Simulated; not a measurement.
**Single-point calculation of Ta24N23 (part 3 of 3)**

Continued. System: Ta24N23 (defect cell, 47 atoms in the cell). Method: DFT PBE, scalar-relativistic, plane waves, PAW, spin-polarised; cutoff 420 eV, 2×2×2 k-mesh, Gaussian smearing of 0.05 eV, collinear spins. The structure derives from an entry of the Crystallography Open Database.

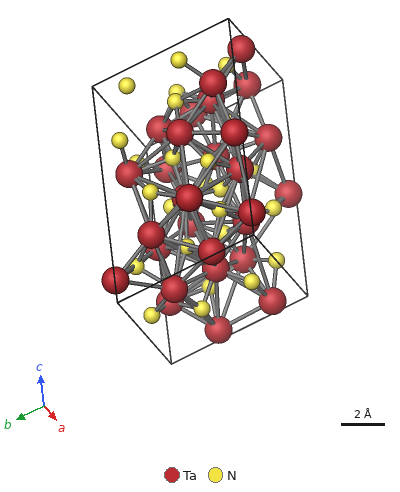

*The structure (ball-and-stick view of the cell of the calculation, seen at an oblique angle). An atom can appear more than once, as a periodic image.*

The program warns: starting moments were lost or changed. Spin–orbit coupling is left out, which matters for Ta.

Run time: the run behind this (47 atoms in its input) needed 2.8 min (wall time) on 8 threads of Arm Neoverse V1, with a peak memory of 4.8 GiB. The host was shared, and the program was a development build.
